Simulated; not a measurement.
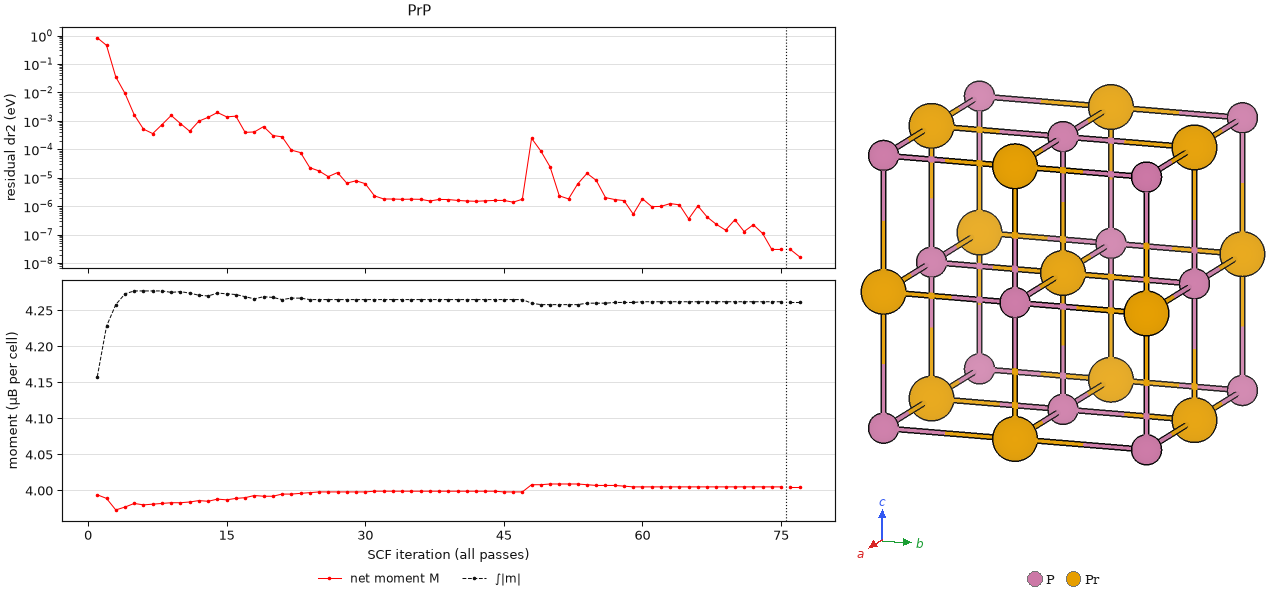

Beside the plot: the structure in its conventional cell.

The plot shows the SCF iterations of a calculation: density residual dr2, magnetic moments. The dotted line parts a first SCF on fewer bands from the closing SCF on all bands, which starts from the first one's density. dr2 is the charge part; the magnetisation has a residual of its own.

PrP (Fm-3m, 4 atoms in the cell); DFT, PBE+U, PAW, plane waves, scalar-relativistic; cutoff 420 eV, 3×6×6 k-mesh, Fermi–Dirac smearing of 0.05 eV, collinear spins, U = 3.8 eV on Pr f.

Did the calculation converge?

Answer. It converged, after 77 iterations in all. There are 2 passes, of 75 and 2 iterations. In pass 1 (steps counted along the axis), the residual falls unevenly and jumps up by a factor of two or more 9 times on the way down, most sharply at step 48 (by a factor of about 100). After iteration 46 the program gave up density mixing and went on by direct minimisation of the free energy. The program keeps the magnetisation out of the quasi-Newton mixer until iteration 7 and then restarts the mixer with it. The state reached needn't be the lowest one.

What is the residual at the start and at the end?

Answer. It starts near 0.8 and ends near 2 × 10⁻⁸ eV.

How do the moments develop?

Answer. The net moment stays at 4.0 μB per cell. ∫|m| ends at 4.3 μB.

Time and hardware: the run behind this (4 atoms in its input) took 9.4 min of wall time on 2 threads of Arm Neoverse V1, with a peak memory of 0.92 GiB. The command was `dft run input.yaml --threads 2 --pin off --max-ram 5120MiB --backend cpu --events-out ev --progress --plain --runs-dir out`. The host was shared, so the time is rough. The program was a development build.
